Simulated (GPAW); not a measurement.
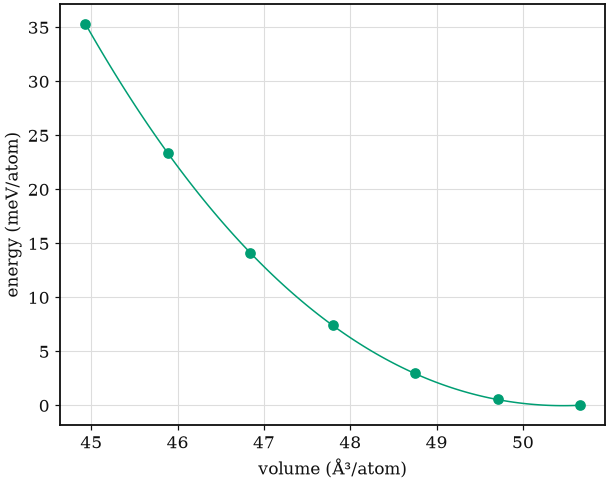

The plot gives the computed energy against volume for CsSnI₃, space group Pm-3m (No. 221).

The given structure:
```yaml
crystal:
  lattice:
    - [6.20570, 0.00000, 0.00000]
    - [0.00000, 6.20570, 0.00000]
    - [0.00000, 0.00000, 6.20570]
  atoms:
    - { symbol: Cs, position: [0.00000, 0.00000, 0.00000] }
    - { symbol: I, position: [0.50000, 0.50000, 0.00000] }
    - { symbol: I, position: [0.50000, 0.00000, 0.50000] }
    - { symbol: I, position: [0.00000, 0.50000, 0.50000] }
    - { symbol: Sn, position: [0.50000, 0.50000, 0.50000] }
```

Calculation (GPAW 26.7.0): PAW DFT in plane waves, on a grid or in atomic orbitals, no spin polarisation; energies at scaled volumes of the given cell, shape and fractions fixed, counted from the fit's minimum, third-order Birch-Murnaghan fit. Level: BP86.

k mesh 4×4×4; occupations Fermi–Dirac; smearing width 0.05 eV; potentials PAW data sets made by gpaw setup for the functional; wave cutoff 600 eV; program settings basis pw.

This calculation gives: equilibrium volume 50.47 Å³/atom and bulk modulus 15.4 GPa.

Now the level changes from BP86 to PBEsol. What happens?

The equilibrium volume falls from 50.47 to 46.62 Å³/atom (−7.6 %) and the bulk modulus rises from 15.4 to 17.1 GPa (+11 %).

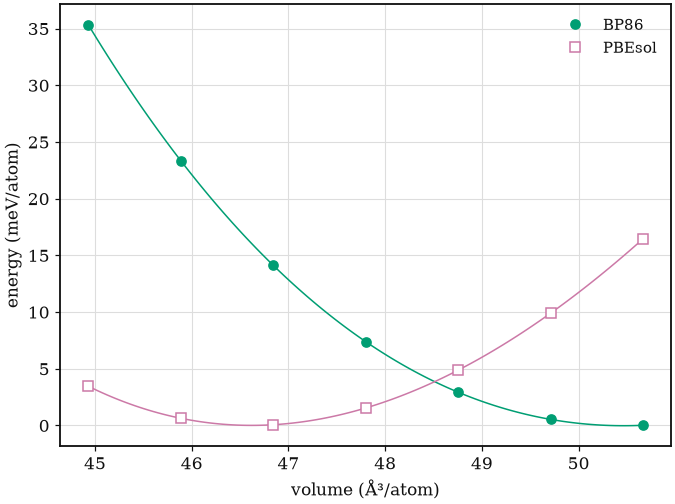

The two results together.

For BP86, limits of the calculation: the fit and the printed pressures may not fully agree, or the minimum may lie near the end of the range.

V0 and the bulk modulus come from third-order Birch–Murnaghan fits.

Wall-clock times with 5 atoms in the input: BP86 equation of state, 5.9 min; PBEsol equation of state, 6 min. They ran on one thread of Arm Neoverse V1. This isn't a like-for-like benchmark. The hosts were shared with other jobs.
